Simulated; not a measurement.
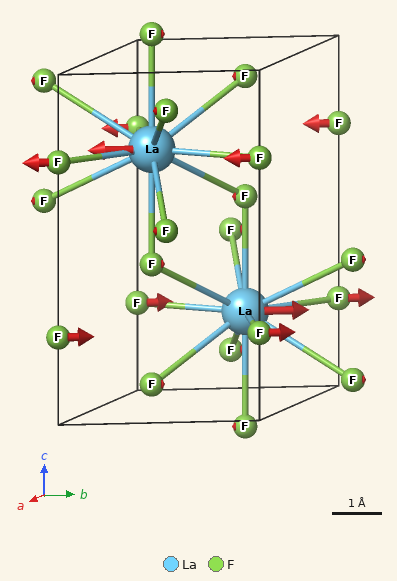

Lattice vibrations of a crystal of LaF₃, space group P6₃/mmc (No. 194), at the zone centre. The optical levels lie at 59 (×2), 125 (×2), 126 (×2), 134, 137, 216, 223 (×2), 228, 241, 247 (×2), 337 (×2), 342 (×2), 368, 430 cm⁻¹. One mode is drawn. The red arrows give the relative displacements of the atoms. The picture is a ball-and-stick view of the cell of the calculation, seen slightly off an axis.

All numbers below come from an electronic-structure code, DFT PBE, scalar-relativistic, plane waves, PAW. Set-up: plane-wave cutoff 420 eV; k-point mesh 6 × 6 × 4; occupations fixed; no spin polarisation.

Frequencies are those without the non-analytic (LO–TO) term.

Which of these frequencies is the drawn mode's?

Answer. The level at 59 cm⁻¹. This is the E₂g mode (doubly degenerate; one member of the set is drawn), the lowest optical level, Raman-active by symmetry. All motion is along b; atoms of one kind move against one another, with no net shift of any sublattice; the kinetic energy is shared as La 95 %, F 5 %.

Run time: a run of the PBE phonon calculation behind this took 4.6 min on one thread of Intel Xeon 6975P-C (Granite Rapids), with a peak memory of 1.2 GiB. The host was shared with other jobs. The program was a development build.
